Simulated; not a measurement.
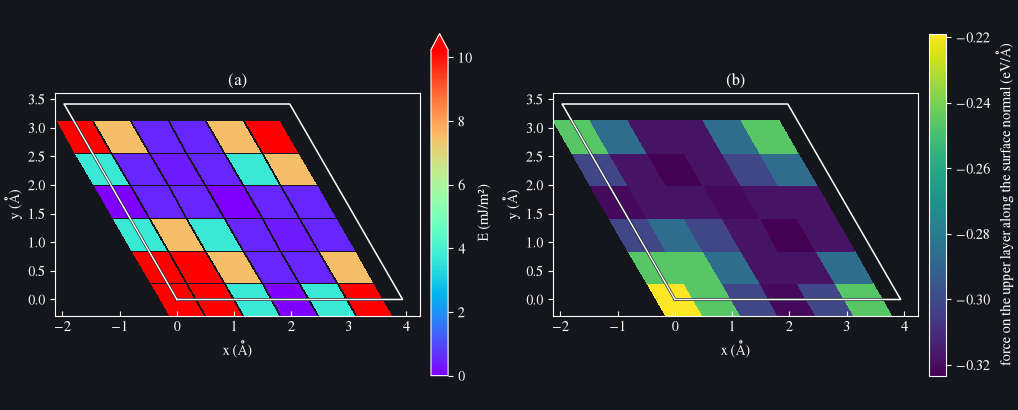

A bilayer of two TePt sheets, the upper one turned by 180 degrees about the normal (8 atoms in the cell). The upper layer of a bilayer is slid over the lower one; relaxed at each slide: nothing; the origin of the map has Te5 above Te4; the distance between the facing planes is held at 3.63 Å. Places are given modulo a cell vector. The map is drawn in real space over the plane of the slide. The grid has 6 × 6 points; 7 points were computed and 29 follow by symmetry. Energies: mJ/m², counted from the lowest grid point. At a held distance the lowest stacking need not be the one that binds best once the distance relaxes. Theory: DFT PBE+D3(BJ), scalar-relativistic, plane waves, PAW. Settings: cutoff 420 eV, k-mesh 9×9×1, gaussian smearing 0.1 eV, no spin polarisation.

Panel (a) is the energy and panel (b) the computed force on the upper layer along the surface normal on the same grid.

In the figure: one coloured cell a grid point, the outline of one cell of the plane, one colour for all values above the top of the scale.

### How does the force on the upper layer along the surface normal vary over the map, and what is it at the lowest grid point?

It runs from −0.32 eV/Å at (2/6, 4/6) of the cell vectors to −0.22 eV/Å at (0/6, 0/6) of the cell vectors. At the lowest grid point, (0/6, 3/6) of the cell vectors, it is −0.32 eV/Å.

```csv
"second ↓, first →",0/6,1/6,2/6,3/6,4/6,5/6
5/6,−0.25,−0.29,−0.32,−0.32,−0.29,−0.25
4/6,−0.30,−0.32,−0.32,−0.32,−0.30,−0.29
3/6,−0.32,−0.32,−0.32,−0.32,−0.32,−0.32
2/6,−0.30,−0.29,−0.30,−0.32,−0.32,−0.32
1/6,−0.25,−0.25,−0.29,−0.32,−0.32,−0.29
0/6,−0.22,−0.25,−0.30,−0.32,−0.30,−0.25
```

PAW datasets: the set soft_1.

The run behind this (8 atoms in its input) needed 74 s of wall time on 4 threads of Intel Xeon 6975P-C (Granite Rapids). The command was `dft run input.yaml --threads 4 --pin off --max-ram 12288MiB --backend cpu --events-out ev --progress --plain --runs-dir out`. The host was shared, and the program was a development build.
